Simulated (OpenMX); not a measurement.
# A series of single points on TaP

System: TaP (I4₁md, 4 atoms in the cell).
Method: Kohn-Sham DFT of a periodic cell, LDA, OpenMX 2013 LDA set, no spin polarisation (OpenMX 3.8.5).

The 7 runs differ only in the geometry, by an even scaling of the cell at fixed fractional positions. The structure derives from a Materials Project entry.

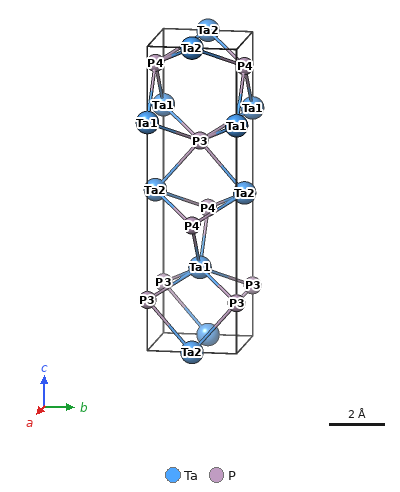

Figure 1. The structure of run 4 (ball-and-stick view of the cell 2 times as large as that of the calculation, set on its symmetry axes, seen slightly off an axis; atoms are numbered from 1 in the order of the input). An atom can appear more than once, as a periodic image.

**Input of run 4**
```
System.CurrrentDirectory             ./
System.Name                          TaP
DATA.PATH                            ./DFT_DATA13
level.of.stdout                      1
level.of.fileout                     0
Species.Number                       2
<Definition.of.Atomic.Species
  Ta  Ta7.0-s3p2d2f1         Ta_CA13
  P   P7.0-s2p2d1f1          P_CA13
Definition.of.Atomic.Species>

Atoms.Number                         4
Atoms.SpeciesAndCoordinates.Unit     FRAC
<Atoms.SpeciesAndCoordinates
    1  Ta    0.7495844200    0.7495844200    0.0000000000   6.500  6.500
    2  Ta    0.4995844200    0.9995844200    0.5000000000   6.500  6.500
    3  P     0.1664175700    0.1664175700    0.0000000000   2.500  2.500
    4  P     0.9164175700    0.4164175700    0.5000000000   2.500  2.500
Atoms.SpeciesAndCoordinates>

Atoms.UnitVectors.Unit               Ang
<Atoms.UnitVectors
    -1.6624996000    1.6624996000    5.7006965200
     1.6624996000   -1.6624996000    5.7006965200
     1.6624996000    1.6624996000   -5.7006965200
Atoms.UnitVectors>

scf.XcType                           LDA
scf.SpinPolarization                 off
scf.ElectronicTemperature            580.226
scf.energycutoff                     400.0
scf.maxIter                          100
scf.EigenvalueSolver                 band
scf.Kgrid                            11 11 11
scf.Mixing.Type                      rmm-diisk
scf.Init.Mixing.Weight               0.05
scf.Min.Mixing.Weight                0.001
scf.Max.Mixing.Weight                0.3
scf.Mixing.History                   25
scf.Mixing.StartPulay                8
scf.criterion                        1.0e-8
scf.stress.tensor                    on
MD.Type                              nomd
Band.dispersion                      on
Band.Nkpath                          11
<Band.kpath
   10   0.000000  0.000000  0.000000   -0.500000  0.500000  0.000000  G X
    4  -0.500000  0.500000  0.000000   -0.500000  0.500000 -0.042524  X Y
    7  -0.500000  0.500000 -0.042524   -0.271262  0.271262 -0.271262  Y S
    8  -0.271262  0.271262 -0.271262    0.000000  0.000000  0.000000  S G
    4   0.000000  0.000000  0.000000    0.500000  0.500000 -0.500000  G Z
    7   0.500000  0.500000 -0.500000    0.271262  0.728738 -0.728738  Z S1
    4   0.271262  0.728738 -0.728738    0.000000  0.500000 -0.500000  S1 N
    7   0.000000  0.500000 -0.500000   -0.250000  0.750000 -0.250000  N P
    4  -0.250000  0.750000 -0.250000    0.042524  0.957476 -0.500000  P Y1
    9   0.042524  0.957476 -0.500000    0.500000  0.500000 -0.500000  Y1 Z
    4  -0.500000  0.500000  0.000000   -0.250000  0.750000 -0.250000  X P
Band.kpath>
```

Command:
```bash
openmx TaP.dat -nt 1 > TaP.std
```

Lattice vectors (Å) and fractional positions of run 4:
```
  -1.662500    1.662500    5.700697
   1.662500   -1.662500    5.700697
   1.662500    1.662500   -5.700697
Ta  0.749584  0.749584  0.000000
Ta  0.499584  0.999584  0.500000
P   0.166418  0.166418  0.000000
P   0.916418  0.416418  0.500000
```

Run 6 has the same physical settings and fractional positions; its lattice vectors (Å) are:
```
  -1.684377    1.684377    5.775714
   1.684377   -1.684377    5.775714
   1.684377    1.684377   -5.775714
```

**Results, with one run withheld**

```tsv
run	volume per atom (Å³)	free energy per atom, from the lowest run given (meV)
1	14.811	6.75
2	15.126	0.00
3	15.441	2.86
4	15.756	14.33
5	16.071	33.54
6	16.386	?
7	16.702	91.96
```

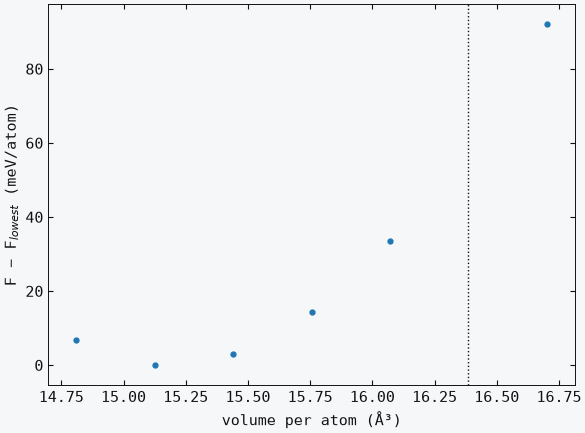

Figure 2. Free energy per atom of the runs given; the dotted line marks run 6.

What should run 6 give?

A cubic polynomial in V^(−2/3) (the Birch–Murnaghan form), fitted to the 6 runs given, misses them by at most 0.01 meV per atom. With x = V^(−2/3) − 0.15996 Å⁻², it reads F = 8.8111 − 5747.2 x + 9.1578e+05 x² + 1.1163e+06 x³ (meV per atom). At run 6 it gives 59.61 meV per atom, and the run itself gives 59.67. The fit has its minimum at 15.184 Å³ per atom, where V d²F/dV² gives 231 GPa. Cell shape and fractional positions are held, so this is the stiffness under even scaling; the relaxed bulk modulus wasn't computed.

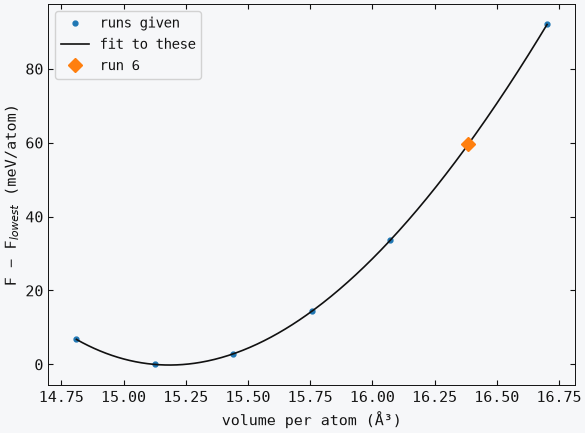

Figure 3. The fit and the withheld run.

**Some lines of the output (run 6)**
```
[...]
  Cell_Volume =    442.324360829344 (Bohr^3)
        Total energy (Hartree) at MD = 1
   kloop=0
   kloop=1
   kloop=665
```

Notes: Spin–orbit coupling is left out, which matters for Ta. With a small basis of atomic orbitals these values can differ much from converged plane-wave results.

Wall time of the runs with 4 atoms in the input: LDA band structure, 9.6 min; LDA single point (6 runs), 7.9 to 11 min each. They ran on one thread of Intel Xeon 6975P-C (Granite Rapids). Each time covers all that its run computed. The hosts were shared with other jobs, which can slow a run.
